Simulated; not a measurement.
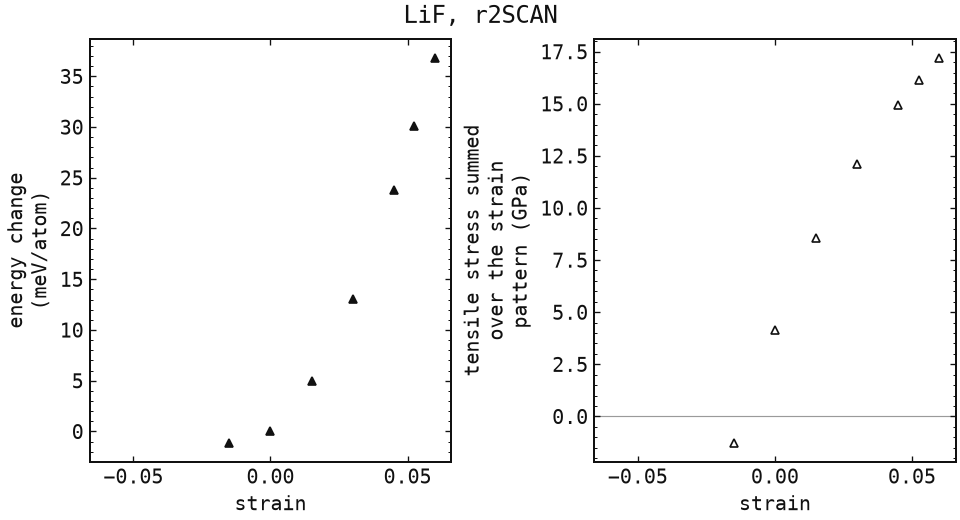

Plotted: energy change and tensile stress summed over the strain pattern against strain for LiF, space group Fm-3m (No. 225).

The given structure:
```yaml
crystal:
  lattice:
    - [0.00000, 2.01400, 2.01400]
    - [2.01400, 0.00000, 2.01400]
    - [2.01400, 2.01400, 0.00000]
  atoms:
    - { symbol: Li, position: [0.00000, 0.00000, 0.00000] }
    - { symbol: F, position: [0.50000, 0.50000, 0.50000] }
```

How it was computed, with an electronic-structure code: homogeneous strain of a crystal along one Voigt pattern with engineering shear, fractional coordinates fixed, by plane-wave density functional theory with PAW datasets, free energies less that of the undisturbed cell; scalar-relativistic. Level: r2SCAN, no spin polarisation.

```csv
setting,value
wave cutoff,500 eV
k mesh,10×10×10
occupations,Gaussian
smearing width,0.05 eV
k shift,"(0, 0, 0) (mesh steps)"
start,as given
strain pattern,"(1, 1, 0, 0, 0, 0) (xx yy zz yz xz xy with engineering shear)"
```

The points at strain −0.0600, −0.0450 and −0.0300 are left out of the plot. What values does the calculation give there?

```csv
strain,energy change (meV/atom),tensile stress summed over the strain pattern (GPa)
-0.0600,25.67,-25.5
-0.0450,10.82,-15.8
-0.0300,2.18,-7.9
```

Keep in mind: reference crystal is not relaxed.

Timing: 10 of the runs behind this (r2SCAN single point; inputs of 2 atoms) took 1.4 to 4.8 s of wall time each (median 4.7 s), on one thread of Arm Neoverse V2 (where recorded). Launch command of the longest: `dft run input.yaml --threads 1 --pin off --max-ram 1228MiB --backend cpu --events-out ev --progress --plain --runs-dir out`. Some hosts were shared with other jobs. The program was a development build.
